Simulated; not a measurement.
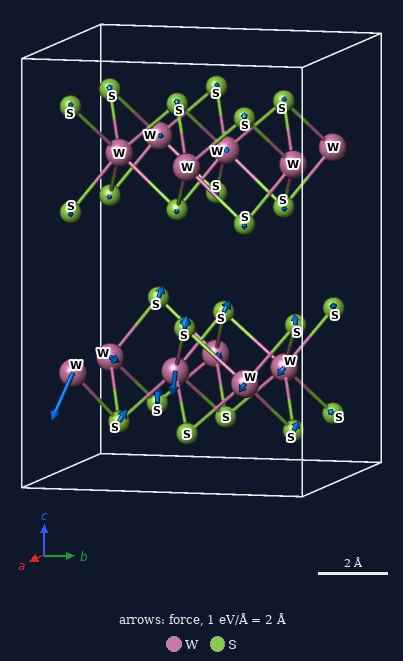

Starting geometry of a defect cell of composition W₁₂S₂₃ (cell charge −1) with the computed forces as blue arrows. The picture is a ball-and-stick view of the cell of the calculation, seen slightly off an axis.

Case: S vacancy (site f), charge -1, atoms relaxed at the host's cell.

Theory: DFT PBEsol, scalar-relativistic, plane waves, PAW. Settings: plane-wave cutoff 420 eV; k-point mesh 2 × 2 × 2; occupations gaussian; smearing width 0.01 eV; mesh shifted by (0.5, 0.5, 0.5); collinear spin; atoms relaxed in a fixed cell; force threshold 0.025 eV/Å; at most 45 steps.

What follows when this structure is relaxed?

It isn't relaxed: the largest force vector, on a W atom, is 0.83 eV/Å. The final displacements follow the starting forces only in part (cosine between the two patterns 0.62). A W atom moves most: 0.067 Å roughly along [2 −1 −1]. By element the largest moves are W 0.067 Å, S 0.026 Å. The lattice vectors keep their values. Near-neighbour distances that change, for instance: W–W 3.263 → 3.203 Å, W–W 3.029 → 3.090 Å, W–W 3.021 → 3.065 Å, S–W 2.428 → 2.384 Å. Among the angles between lasting bonds that change: S–W–S 131.2° → 133.5°, W–S–W 85.1° → 83.0°. The energy falls by 35.0 meV per cell of the calculation in 4 accepted moves (5 points after the start). The largest force component goes from 0.65 to 0.0078 eV/Å. The line search rejected the trial step at point 4 of the run, counted from 0. The program noted that the starting moments weren't kept.

Limits of the set-up: the k-point mesh may be coarse for a cell with partly filled bands; the periodic images lie only 6.3 Å apart, so the values are limited by the cell's size; the cell is charged, on a uniform background, and energies carry no finite-size correction.

Time and hardware: the PBEsol relaxation behind this (35 atoms in its input) took 17 min (wall time) on 4 threads of AMD EPYC (Zen 3), with a peak memory of 2.8 GiB. Launch command: `dft run input.yaml --threads 4 --pin off --max-ram 8192MiB --backend cpu --events-out ev --progress --plain --runs-dir out`. The machine was shared with other jobs. The program was a development build.
